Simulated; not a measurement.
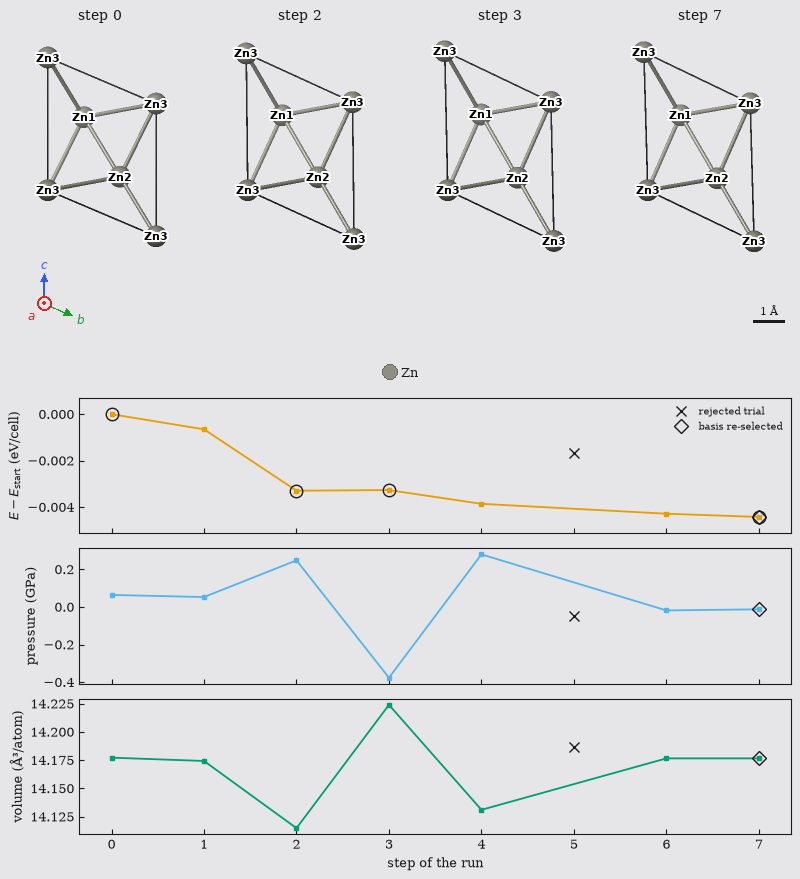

Frames of a relaxation of crystalline Zn (set up in R-3m), marked on the history of the run. The picture is a ball-and-stick view of the cell of the calculation, seen along the a axis.

Case: 3 of 3 Cd sites taken by Zn, cell and atoms relaxed.

Computed with DFT PBEsol, scalar-relativistic, plane waves, PAW. Settings: plane-wave cutoff 420 eV; k-point mesh 14 × 12 × 14; occupations gaussian; smearing width 0.1 eV; no spin polarisation; cell and atoms relaxed; force threshold 0.015 eV/Å; at most 60 steps.

Describe the path.

After 5 accepted moves (7 points after the start) the energy has fallen by 4.4 meV per cell of the calculation. All forces vanish by symmetry, so only the cell relaxes. The pressure goes from 0.06 to −0.01 GPa. The line search rejected the trial step at point 5 of the run, counted from 0. The SCF was repeated once at an unchanged geometry on a basis and grid sized afresh for the cell, which shifted the energy by 0.1 meV per cell of the calculation at most. The atoms keep their places relative to the cell (all moves are under 0.005 Å). The drawn cell changes at constant volume: a 2.772 → 2.752 Å (−0.7 %), b 3.845 → 3.852 Å (+0.2 %), c 4.552 → 4.718 Å (+3.6 %), α 111.9° → 116.0°, β 107.7° → 107.0°. Some distances before and after: Zn1–Zn2 2.665 → 2.752 Å, Zn1–Zn2 (another image) 2.772 → 2.686 Å, Zn1–Zn1 2.772 → 2.752 Å, Zn1–Zn2 (another image) 2.665 → 2.676 Å. The space group, which depends on the tolerance, stays R-3m (No. 166). Energy changes below include the shifts from bases selected anew. From step 0 to 2: volume −0.4 %, energy −3.3 meV per cell of the calculation. From step 2 to 3: volume +0.8 %, energy +0.0 meV per cell of the calculation. From step 3 to 7: volume −0.3 %, energy −1.2 meV per cell of the calculation.

```json
{"step": "0", "E − E(0), meV/atom": "0.00", "pressure, GPa": "0.06", "volume, Å³/atom": "14.177", "note": ""}
{"step": "1", "E − E(0), meV/atom": "-0.22", "pressure, GPa": "0.05", "volume, Å³/atom": "14.174", "note": ""}
{"step": "2", "E − E(0), meV/atom": "-1.10", "pressure, GPa": "0.25", "volume, Å³/atom": "14.115", "note": ""}
{"step": "3", "E − E(0), meV/atom": "-1.09", "pressure, GPa": "-0.38", "volume, Å³/atom": "14.224", "note": ""}
{"step": "4", "E − E(0), meV/atom": "-1.29", "pressure, GPa": "0.28", "volume, Å³/atom": "14.131", "note": ""}
{"step": "5", "E − E(0), meV/atom": "-0.56", "pressure, GPa": "-0.05", "volume, Å³/atom": "14.187", "note": "rejected"}
{"step": "6", "E − E(0), meV/atom": "-1.43", "pressure, GPa": "-0.02", "volume, Å³/atom": "14.177", "note": ""}
{"step": "7", "E − E(0), meV/atom": "-1.47", "pressure, GPa": "-0.01", "volume, Å³/atom": "14.177", "note": "same geometry, new basis"}
```

The PBEsol cell relaxation behind this (3 atoms in its input) took 4.6 min of wall time on one thread of AMD EPYC 7R43 (Zen 3), with a peak memory of 0.79 GiB. Launch command: `dft run input.yaml --threads 1 --pin off --max-ram 2560MiB --backend cpu --events-out ev --progress --plain --runs-dir out`. The host was shared, so the time is rough. The program was a development build.
